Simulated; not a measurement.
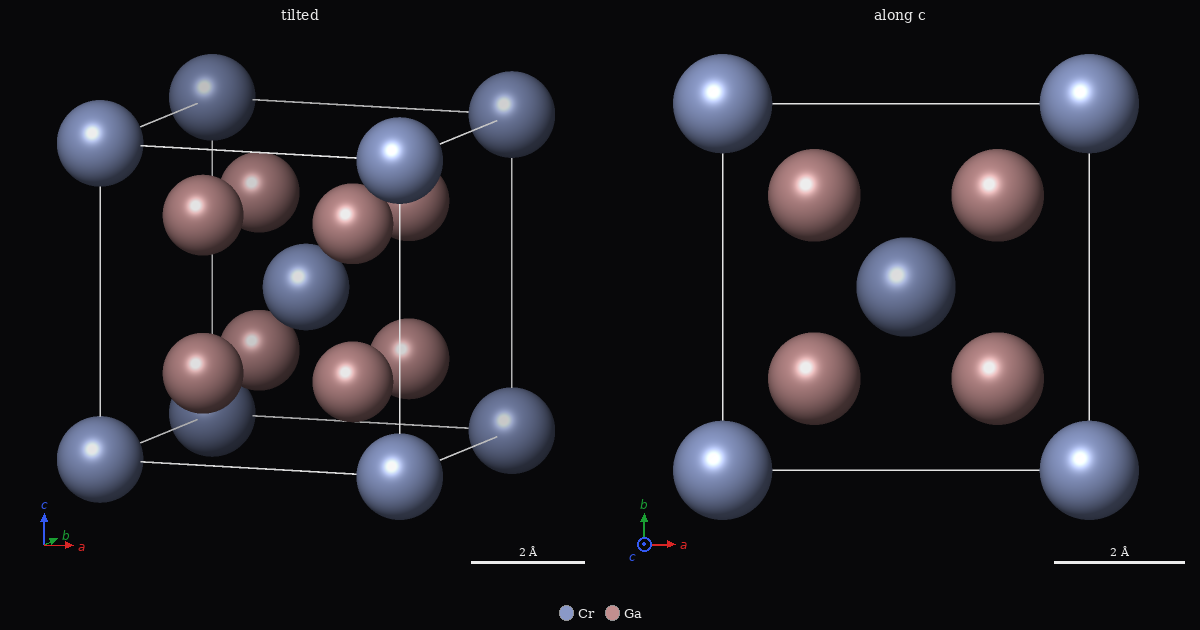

An orthographic spheres-only view of the structure, slightly off an axis and along the c axis. The conventional unit cell is drawn as a box. Cell: a = 5.66 Å, b = 5.66 Å, c = 5.66 Å, α = 90.00°, β = 90.00°, γ = 90.00°.

The structure was taken from a structure listed in the Materials Project. Earlier steps of the study may have refined or changed the cell and positions. It was run through an electronic-structure code as a DFT input.

### Describe the arrangement of the atoms.

The formula is CrGa4. The atoms follow space group Im-3m (No. 229); the Bravais lattice is body-centred cubic. With Z = 2, the cell contains 2 Cr, 8 Ga. About every Cr there are eight Ga in a cubic arrangement at about 2.5 Å. About every Ga there are two Cr in a linear arrangement at about 2.5 Å.

Results below were computed with an electronic-structure code, DFT PBE, scalar-relativistic, plane waves, PAW; the settings were a kinetic-energy cutoff of 420 eV, k-points about 0.16 Å⁻¹ apart, Gaussian smearing of 0.1 eV, no spin polarisation (a spin-restricted run, not always the ground state).

### What is the band gap, if any?

No gap: in this calculation bands cross the Fermi level.

### What does a Bader analysis give?

Cr +0.19 e; Ga -0.05 e.

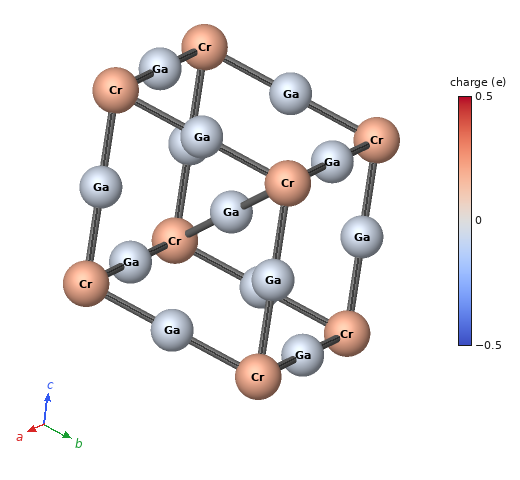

The atoms coloured by those charges. The run's cell of 5 atoms is drawn, so axes and origin can differ from the first picture.

### Does this geometry sit at a stationary point of the energy?

Yes. All forces vanish to within 0.01 eV/Å. The pressure is 0.0 GPa, close to zero.

The PBE single point behind this (5 atoms in its input) took 72 s on one thread of Arm Neoverse V1. Launch command: `dft run input.yaml --threads 1 --pin off --max-ram 2560MiB --backend cpu --events-out ev --progress --plain --runs-dir out`. The host was shared with other jobs. The program was a development build.
